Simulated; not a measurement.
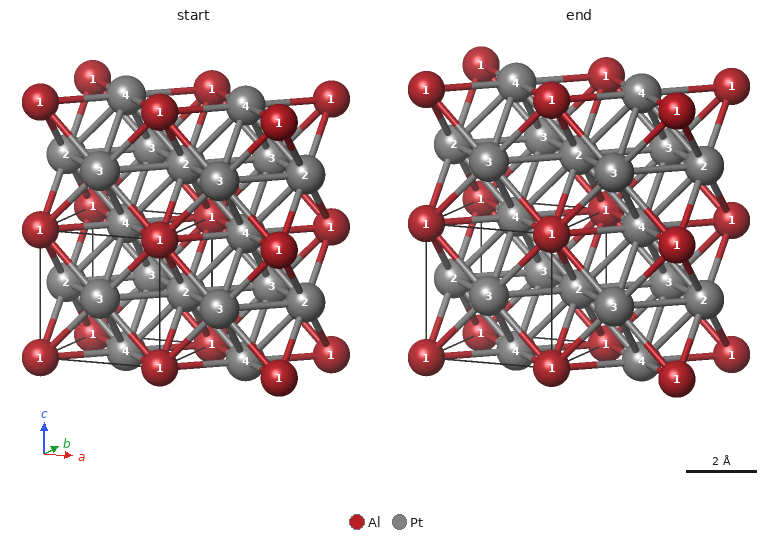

The structure of solid AlPt$_{3}$ (a generated structure, set up in Pm-3m) (coarse preliminary run) before (left) and after (right) a relaxation, at one scale.

Style: ball-and-stick. Shown: the cell of the calculation, repeated 2 × 1 × 2 with one cell outlined, slightly off an axis.

Case: Ni → Pt on all its sites, cell and atoms relaxed.

Level of theory: DFT PBE, scalar-relativistic, plane waves, PAW. (plane-wave cutoff 420 eV; k-point mesh 6 × 6 × 6; occupations gaussian; smearing width 0.1 eV; no spin polarisation; cell and atoms relaxed; force threshold 0.05 eV/Å; at most 60 steps)

Describe what moved and what it gained.

The atoms keep their places relative to the cell (all moves are under 0.005 Å). Cell: a = b = c 3.739 → 3.921 Å (+4.9 %). Volume +15.3 %. Among the contacts that change: Pt2–Pt3 2.644 → 2.773 Å, Al1–Pt2 2.644 → 2.773 Å. The space group stays Pm-3m (No. 221). After 1 accepted move (2 points after the start) the energy has fallen by 245 meV per atom. All forces vanish by symmetry, so only the cell relaxes. The pressure goes from 45.60 to −0.22 GPa. The SCF was repeated once at an unchanged geometry on a basis and grid sized afresh for the cell, which shifted the energy by 1.3 meV per atom at most. Cost: 16 s on 1 thread of Intel(R) Xeon(R) Processor @ 2.50GHz (Skylake/Cascade Lake), on a shared host, peak memory 0.37 GiB.
